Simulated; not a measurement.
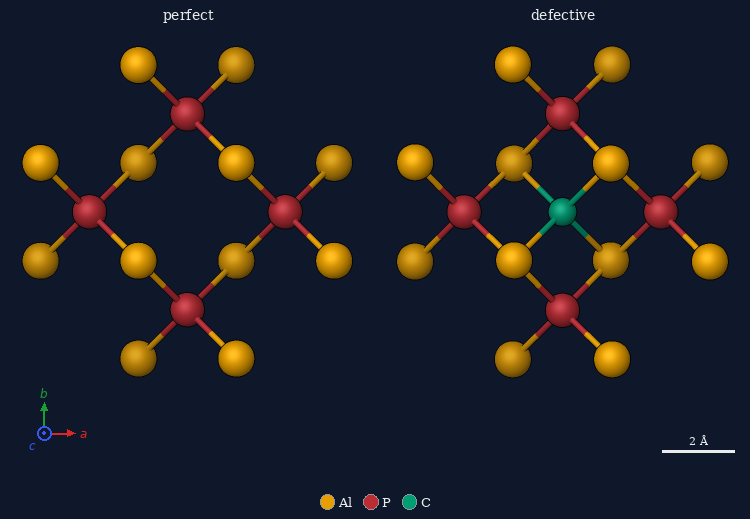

Left: perfect AlP. Right: the same region with one point defect, after relaxing the atoms in a supercell of 54 sites. The picture is a ball-and-stick view of the atoms within 4.6 Å of one point, in a slice 4.2 Å thick across the line of sight, seen along the c axis.

Computed with DFT PBE, scalar-relativistic, plane waves, PAW. Settings: plane-wave cutoff 420 eV; k-point mesh 1 × 1 × 1; occupations gaussian; smearing width 0.01 eV; collinear spin. The cell is small and the k-mesh coarse, so the numbers are rough. A uniform background neutralises the charged cell. The axes drawn are those of the host's conventional cell.

### What kind of defect was made?

An extra carbon atom is put between the host's atoms (an interstitial).

The charge state of the cell is +1.

### What does the relaxation do around it?

The C atom starts with 4 Al at 2.38 Å, 6 P at 2.75 Å around its place and ends with 4 Al at 2.36 Å, 6 P at 2.77 Å. Of the host's atoms, an aluminium atom moves furthest from its site, by 0.03 Å.

Wall time of the runs, where recorded: PBE single point (54 atoms), 3.3 s; PBE relaxation (55 atoms), 37 s. They ran on 4 threads of Arm Neoverse V2. This isn't a like-for-like benchmark. The machines were shared, so the times are rough. The program was a development build.
